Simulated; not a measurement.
System: MgS, space group F-43m (No. 216).

The given structure:
```yaml
crystal:
  lattice:
    - [0.00000, 2.83312, 2.83312]
    - [2.83312, 0.00000, 2.83312]
    - [2.83312, 2.83312, 0.00000]
  atoms:
    - { symbol: Mg, position: [0.00000, 0.00000, 0.00000] }
    - { symbol: S, position: [0.75000, 0.75000, 0.75000] }
```

How it was computed, with an electronic-structure code: all atoms of one element of a crystal moved along a line, all else fixed, by plane-wave density functional theory with PAW datasets, free energies less that of the undisturbed cell, pressure positive in compression; scalar-relativistic. Level: PBEsol, no spin polarisation.

wave cutoff 420 eV; k mesh 8×8×8; occupations Gaussian; smearing width 0.05 eV; k shift (0, 0, 0) (mesh steps); start as given; moved element Mg; direction (0.7071, 0.7071, 0) (Cartesian unit vector).

The points at displacement −0.225, −0.075, 0.15 and 0.3 follow from computed ones by symmetry.

What does the calculation give for the energy change, force along the direction (sum over moved atoms) and pressure against displacement? The displacement takes the values −0.3000, −0.2250, −0.1500, −0.0750, 0.0000, 0.0750, 0.1500, 0.2250, 0.2625, 0.3000 Å.

The energy rises on both sides of the starting structure, which is therefore the lowest of these points. The energy change is 0.2595 eV/cell at displacement −0.3000 Å and 0.2595 eV/cell at 0.3000 Å; the lowest computed point is at displacement 0.0000 Å (0.0000 eV/cell). The force along the direction (sum over moved atoms) falls from 1.82 eV/Å at displacement −0.3000 Å to −1.82 eV/Å at 0.3000 Å, and changes sign near 0.000 Å. The pressure goes from 1.786 GPa at displacement −0.3000 Å to 1.786 GPa at 0.3000 Å, not monotonically, with a low of −0.434 GPa at 0.0000 Å, and changes sign near −0.130 Å and 0.130 Å.

| displacement (Å) | energy change (eV/cell) | force along the direction (sum over moved atoms) (eV/Å) | pressure (GPa) |
| --- | --- | --- | --- |
| −0.3000 | 0.2595 | 1.82 | 1.786 |
| −0.2250 | 0.1429 | 1.31 | 0.800 |
| −0.1500 | 0.0625 | 0.84 | 0.109 |
| −0.0750 | 0.0155 | 0.41 | −0.299 |
| 0.0000 | 0.0000 | 0.00 | −0.434 |
| 0.0750 | 0.0155 | −0.41 | −0.299 |
| 0.1500 | 0.0625 | −0.84 | 0.109 |
| 0.2250 | 0.1429 | −1.31 | 0.800 |
| 0.2625 | 0.1964 | −1.55 | 1.255 |
| 0.3000 | 0.2595 | −1.82 | 1.786 |

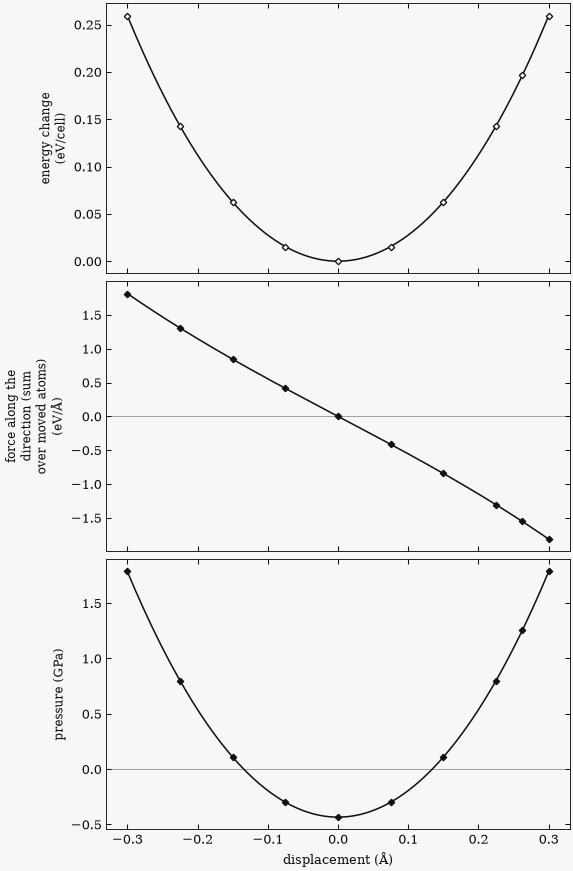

Limits of the calculation: reference crystal is not relaxed.

Cost: 6 of the runs behind this (PBEsol single point; inputs of 2 atoms) needed 1.9 to 9.8 s of wall time each (median 8.1 s), on one thread (processor not recorded). Launch command: `dft run input.yaml --threads 1 --pin off --max-ram 1228MiB --backend cpu --events-out ev --progress --plain --runs-dir out`. The program was a development build.
